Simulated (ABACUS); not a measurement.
## Geometry relaxation, with input and output: MgO (part 1 of 2)

- system: MgO (Fm-3m, 2 atoms in the cell)
- method: Kohn-Sham DFT of a periodic cell, HCTH407, GBRV ultrasoft 1.5 PBE, no spin polarisation (ABACUS 3.10.1)

The structure derives from a Materials Project entry.

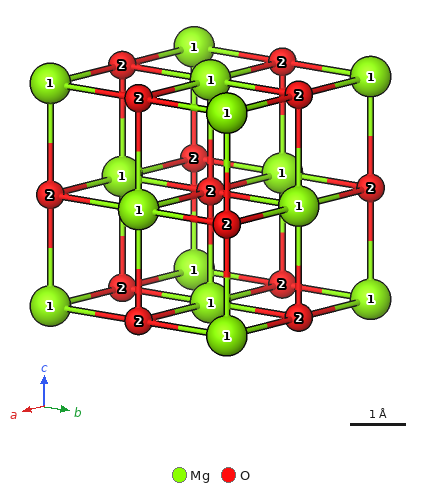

Figure 1. The input geometry (ball-and-stick view of the cell 4 times as large as that of the calculation, set on its symmetry axes, seen at an oblique angle; atoms are numbered from 1 in the order of the input).

### Key numbers

| quantity | value |
| --- | --- |
| outcome | converged |
| space group (tolerance 0.01 Å) | Fm-3m (225) |
| electrons treated | 16 |
| free energy | −2158.1412 eV |
| Fermi energy | 8.666 eV |
| gap on the k-point mesh | 4.78 eV |
| pressure | −0.03 GPa |
| final volume | 19.63 Å³ |
| largest force (length of the vector) at the end | under 0.001 eV/Å |
| final cell | a = 3.028 Å, b = 3.028 Å, c = 3.028 Å, α = 60.00°, β = 60.00°, γ = 60.00° |
| hardware | 4 threads of Intel Xeon @ 2.50GHz (Skylake/Cascade Lake), 16 GiB of memory available, shared host |

### Input file
```
INPUT_PARAMETERS
suffix              MgO
calculation         cell-relax
basis_type          pw
pseudo_dir          ./
symmetry            1
dft_functional      GGA_XC_HCTH_407
ecutwfc             40
pseudo_rcut         10
nspin               1
nbands              12
ks_solver           dav
smearing_method     fd
smearing_sigma      0.00367493
scf_thr             1e-08
scf_nmax            100
mixing_type         broyden
mixing_beta         0.7
cal_force           1
cal_stress          1
ecutrho             320
relax_nmax          60
force_thr_ev        0.005
relax_method        cg
out_stru            1
stress_thr          1
kpar                4
```

### File STRU
```
ATOMIC_SPECIES
Mg 24.3050 mg_pbe_v1.4.uspp.F.UPF
O 15.9990 o_pbe_v1.2.uspp.F.UPF

LATTICE_CONSTANT
1.8897261246

LATTICE_VECTORS
0.0000000000 2.0970013927 2.0970013927
2.0970013927 0.0000000000 2.0970013927
2.0970013927 2.0970013927 0.0000000000

ATOMIC_POSITIONS
Cartesian

Mg
0.0
1
0.0000000000 0.0000000000 0.0000000000 1 1 1

O
0.0
1
2.0970013927 2.0970013927 2.0970013927 1 1 1
```

### File KPT
```
K_POINTS
0
Gamma
9 9 9 0 0 0
```

Launch command:
```bash
OMP_NUM_THREADS=1 mpirun -np 4 abacus > log
```

### The program's output
```
ABACUS v3.10.1

               Atomic-orbital Based Ab-initio Computation at UStc

 ------------------------------------------------------------------------------------

 READING GENERAL INFORMATION
                           global_out_dir = OUT.MgO/
                           global_in_card = INPUT
                               pseudo_dir = ./
                              orbital_dir =
                                    DSIZE = 4
                                    GSIZE = 1

 READING UNITCELL INFORMATION
                                    ntype = 2
                  lattice constant (Bohr) = 1.88973
              lattice constant (Angstrom) = 1

 READING ATOM TYPE 1
                               atom label = Mg
                      L=0, number of zeta = 1
                      L=1, number of zeta = 1
                      L=2, number of zeta = 1
             number of atom for this type = 1

 READING ATOM TYPE 2
                               atom label = O
                      L=0, number of zeta = 1
                      L=1, number of zeta = 1
                      L=2, number of zeta = 1
             number of atom for this type = 1

                        TOTAL ATOM NUMBER = 2
CARTESIAN COORDINATES ( UNIT =       1.889726124600 Bohr ).
    atom                   x                   y                   z     mag                  vx                  vy                  vz
tauc_Mg1            0.0000000000        0.0000000000        0.0000000000  0.0000        0.0000000000        0.0000000000        0.0000000000
tauc_O1            2.0970013927        2.0970013927        2.0970013927  0.0000        0.0000000000        0.0000000000        0.0000000000

                          Volume (Bohr^3) = 124.458
                             Volume (A^3) = 18.4427

 Lattice vectors: (Cartesian coordinate: in unit of a_0)
                   +0              +2.097              +2.097
               +2.097                  +0              +2.097
               +2.097              +2.097                  +0
 Reciprocal vectors: (Cartesian coordinate: in unit of 2 pi/a_0)
            -0.238436           +0.238436           +0.238436
            +0.238436           -0.238436           +0.238436
            +0.238436           +0.238436           -0.238436
 The esolver type has been set to : ksdft_pw

                PAO radial cut off (Bohr) = 10

 Read in pseudopotential file is mg_pbe_v1.4.uspp.F.UPF
                     pseudopotential type = US
          exchange-correlation functional = PBE
                 nonlocal core correction = 0
                        valence electrons = 10
                                     lmax = 2
                           number of zeta = 3
                     number of projectors = 7
                           L of projector = 0
                           L of projector = 0
                           L of projector = 0
                           L of projector = 1
                           L of projector = 1
                           L of projector = 2
                           L of projector = 2
 XC functional updated to : GGA_XC_HCTH_407
          exchange-correlation functional = GGA_XC_HCTH_407
                PAO radial cut off (Bohr) = 10

 Read in pseudopotential file is o_pbe_v1.2.uspp.F.UPF
                     pseudopotential type = US
          exchange-correlation functional = PBE
                 nonlocal core correction = 1
                        valence electrons = 6
                                     lmax = 2
                           number of zeta = 2
                     number of projectors = 5
                           L of projector = 0
                           L of projector = 0
                           L of projector = 1
                           L of projector = 1
                           L of projector = 2
 XC functional updated to : GGA_XC_HCTH_407
          exchange-correlation functional = GGA_XC_HCTH_407
     initial pseudo atomic orbital number = 9

 SETUP THE ELECTRONS NUMBER
            electron number of element Mg = 10
      total electron number of element Mg = 10
             electron number of element O = 6
       total electron number of element O = 6
            AUTOSET number of electrons:  = 16
                           occupied bands = 8
                                   NBANDS = 12
                                   NLOCAL = 18

%%%%%%%%%%%%%%%%%%%%%%%%%%%%%%%%%%%%%%%%%%%%%%%%%%%%%%%%%%%%%%%%%%%%%%%%%%%%%%%%%%%%%%%%%%%%%%%%%%%%%%%%%%
 Warning: the number of valence electrons in pseudopotential > 2 for Mg: [Ne] 3s2
 Pseudopotentials with additional electrons can yield (more) accurate outcomes, but may be less efficient.
 If you're confident that your chosen pseudopotential is appropriate, you can safely ignore this warning.
%%%%%%%%%%%%%%%%%%%%%%%%%%%%%%%%%%%%%%%%%%%%%%%%%%%%%%%%%%%%%%%%%%%%%%%%%%%%%%%%%%%%%%%%%%%%%%%%%%%%%%%%%%

 SETUP THE PLANE WAVE BASIS
 energy cutoff for charge/potential (unit:Ry) = 160
            fft grid for charge/potential = [ 24, 24, 24 ]
                        fft grid division = [ 1, 1, 1 ]
        big fft grid for charge/potential = [ 32, 32, 32 ]
                                     nbxx = 32768
                                     nrxx = 13824

 SETUP PLANE WAVES FOR CHARGE/POTENTIAL
                    number of plane waves = 4279
                         number of sticks = 349

 PARALLEL PW FOR CHARGE/POTENTIAL
     PROC   COLUMNS(POT)             PW
        1            349           4279
 --------------- sum -------------------
        1            349           4279
                            number of |g| = 86
                                  max |g| = 14.2697
                                  min |g| = 0

 energy cutoff for dense charge/potential (unit:Ry) = 320
      fft grid for dense charge/potential = [ 32, 32, 32 ]
                                     nrxx = 32768

 SETUP PLANE WAVES FOR dense CHARGE/POTENTIAL
                    number of plane waves = 12039
                         number of sticks = 685

 PARALLEL PW FOR dense CHARGE/POTENTIAL
     PROC   COLUMNS(POT)             PW
        1            685          12039
 --------------- sum -------------------
        1            685          12039
                            number of |g| = 171
                                  max |g| = 28.8238
                                  min |g| = 0

----------- Double Check Mixing Parameters Begin ------------
mixing_type: broyden
mixing_beta: 0.7
mixing_gg0: 1
mixing_gg0_min: 0.1
mixing_ndim: 8
----------- Double Check Mixing Parameters End ------------

 LATTICE VECTORS: (CARTESIAN COORDINATE: IN UNIT OF A0)
                   +0              +2.097              +2.097
               +2.097                  +0              +2.097
               +2.097              +2.097                  +0
                       right hand lattice = 1
                                   NORM_A = 2.96561
                                   NORM_B = 2.96561
                                   NORM_C = 2.96561
                           ALPHA (DEGREE) = 60
                           BETA  (DEGREE) = 60
                           GAMMA (DEGREE) = 60

 The lattice vectors have been changed (STRU_SIMPLE.cif)

(for optimal symmetric configuration:)
                             BRAVAIS TYPE = 3
                     BRAVAIS LATTICE NAME = 03. Cubic F (face-centered)
                                    ibrav = 3
                                    IBRAV = 3
                                  BRAVAIS = FACE CENTERED CUBIC
                       LATTICE CONSTANT A = 4.194
Original cell was already a primitive cell.
                        ROTATION MATRICES = 48
              PURE POINT GROUP OPERATIONS = 48
                   SPACE GROUP OPERATIONS = 48
                              POINT GROUP = O_h
               POINT GROUP IN SPACE GROUP = O_h

 SETUP K-POINTS
                                    nspin = 1
                   Input type of k points = Monkhorst-Pack(Gamma)
                                   nkstot = 729
                       right hand lattice = 1
(for reciprocal lattice: )
                             BRAVAIS TYPE = 2
                     BRAVAIS LATTICE NAME = 02. Cubic I (body-centered)
                                    ibrav = 2
                       right hand lattice = 1
(for k-lattice: )
                             BRAVAIS TYPE = 2
                     BRAVAIS LATTICE NAME = 02. Cubic I (body-centered)
                                    ibrav = 2
                       right hand lattice = 1
                        ROTATION MATRICES = 48
                               nkstot_ibz = 35
K-POINTS REDUCTION ACCORDING TO SYMMETRY
     IBZ    DIRECT_X    DIRECT_Y    DIRECT_Z  WEIGHT  ibz2bz
       1  0.00000000  0.00000000  0.00000000  0.0014       0
       2  0.11111111  0.11111111  0.11111111  0.0110       1
       3  0.22222222  0.22222222  0.22222222  0.0110       2
       4  0.33333333  0.33333333  0.33333333  0.0110       3
       5  0.44444444  0.44444444  0.44444444  0.0110       4
       6  0.11111111  0.11111111  0.00000000  0.0082      10
       7  0.22222222  0.22222222  0.11111111  0.0329      11
       8  0.33333333  0.33333333  0.22222222  0.0329      12
       9  0.44444444  0.44444444  0.33333333  0.0329      13
      10 -0.44444444  0.44444444  0.44444444  0.0329      14
      11  0.44444444  0.33333333  0.33333333  0.0329      15
      12  0.22222222  0.22222222  0.33333333  0.0329      16
      13  0.22222222  0.11111111  0.11111111  0.0165      17
      14  0.22222222  0.22222222  0.00000000  0.0082      20
      15  0.33333333  0.11111111  0.33333333  0.0329      21
      16  0.44444444  0.44444444  0.22222222  0.0329      22
      17 -0.33333333  0.44444444  0.44444444  0.0329      23
      18 -0.44444444  0.33333333  0.33333333  0.0329      24
      19  0.44444444  0.22222222  0.22222222  0.0165      25
      20  0.33333333  0.33333333  0.00000000  0.0082      30
      21  0.44444444  0.44444444  0.11111111  0.0329      31
      22 -0.22222222  0.44444444  0.44444444  0.0329      32
      23 -0.33333333  0.33333333  0.33333333  0.0165      33
      24  0.44444444  0.44444444  0.00000000  0.0082      40
      25 -0.11111111  0.44444444  0.44444444  0.0165      41
      26  0.33333333  0.11111111  0.22222222  0.0329     102
      27  0.44444444  0.33333333  0.22222222  0.0658     103
      28 -0.44444444  0.44444444  0.33333333  0.0658     104
      29  0.44444444  0.33333333  0.11111111  0.0329     112
      30 -0.44444444  0.44444444  0.22222222  0.0658     113
[... 5 further k points ...]

                               nkstot now = 35
[... K-POINTS DIRECT COORDINATES: 35 rows ...]

           k-point number in this process = 9
       minimum distributed K point number = 8
[... stars of the k points ...]

[... K-POINTS CARTESIAN COORDINATES: 9 rows ...]

[... K-POINTS DIRECT COORDINATES: 9 rows ...]

 SETUP PLANE WAVES FOR WAVE FUNCTIONS
     energy cutoff for wavefunc (unit:Ry) = 40
              fft grid for wave functions = [ 24, 24, 24 ]
                    number of plane waves = 725
                         number of sticks = 109

 PARALLEL PW FOR WAVE FUNCTIONS
     PROC   COLUMNS(POT)             PW
        1            109            725
 --------------- sum -------------------
        1            109            725

 SETUP NONLOCAL PSEUDOPOTENTIALS IN PLANE WAVE BASIS
 Mg non-local projectors:
 projector 1 L=0
 projector 2 L=0
 projector 3 L=0
 projector 4 L=1
 projector 5 L=1
 projector 6 L=2
 projector 7 L=2
 O non-local projectors:
 projector 1 L=0
 projector 2 L=0
 projector 3 L=1
 projector 4 L=1
 projector 5 L=2
      TOTAL NUMBER OF NONLOCAL PROJECTORS = 32

 Init Non-Local PseudoPotential table :
 Init Non-Local-Pseudopotential done.

                                     npwx = 540

 Make real space PAO into reciprocal space.
       max mesh points in Pseudopotential = 713
     dq(describe PAO in reciprocal space) = 0.01
                                    max q = 1272

 number of pseudo atomic orbitals for Mg is 3
WARNING: norm of atomic wavefunction # 3 of atomic type Mg is 0.999933, renormalized

 number of pseudo atomic orbitals for O is 2

 -------------------------------------------
 STEP OF RELAXATION : 1
 -------------------------------------------
                                 init_chg = atomic

 PW ALGORITHM --------------- ION=   1  ELEC=   1--------------------------------

 Density error is 0.447600259883
                          Error Threshold = 0.01
----------------------------------------------------------
     Energy           Rydberg                 eV
----------------------------------------------------------
 E_KohnSham     -158.4520659275      -2155.8509564862
 E_Harris       -159.3702450295      -2168.3434240572
 E_Fermi        0.7418704214         10.0936649088
----------------------------------------------------------

 PW ALGORITHM --------------- ION=   1  ELEC=   2--------------------------------

 Density error is 0.225091208027
                          Error Threshold = 0.00279750162427
----------------------------------------------------------
     Energy           Rydberg                 eV
----------------------------------------------------------
 E_KohnSham     -158.5739415031      -2157.5091587609
 E_Harris       -159.9656604324      -2176.4444662131
 E_Fermi        0.8848758876         12.0393540938
----------------------------------------------------------

 PW ALGORITHM --------------- ION=   1  ELEC=   3--------------------------------

 Density error is 0.00323470355101
                          Error Threshold = 0.00140682005017
----------------------------------------------------------
     Energy           Rydberg                 eV
----------------------------------------------------------
 E_KohnSham     -158.6173263929      -2158.0994404693
 E_Harris       -158.6642815732      -2158.7382984724
 E_Fermi        0.7431418430         10.1109634875
----------------------------------------------------------

 PW ALGORITHM --------------- ION=   1  ELEC=   4--------------------------------

 Density error is 5.05407841886e-05
                          Error Threshold = 2.02168971938e-05
----------------------------------------------------------
     Energy           Rydberg                 eV
----------------------------------------------------------
 E_KohnSham     -158.6177589227      -2158.1053253397
 E_Harris       -158.6318191751      -2158.2966248868
 E_Fermi        0.7475597580         10.1710723037
```
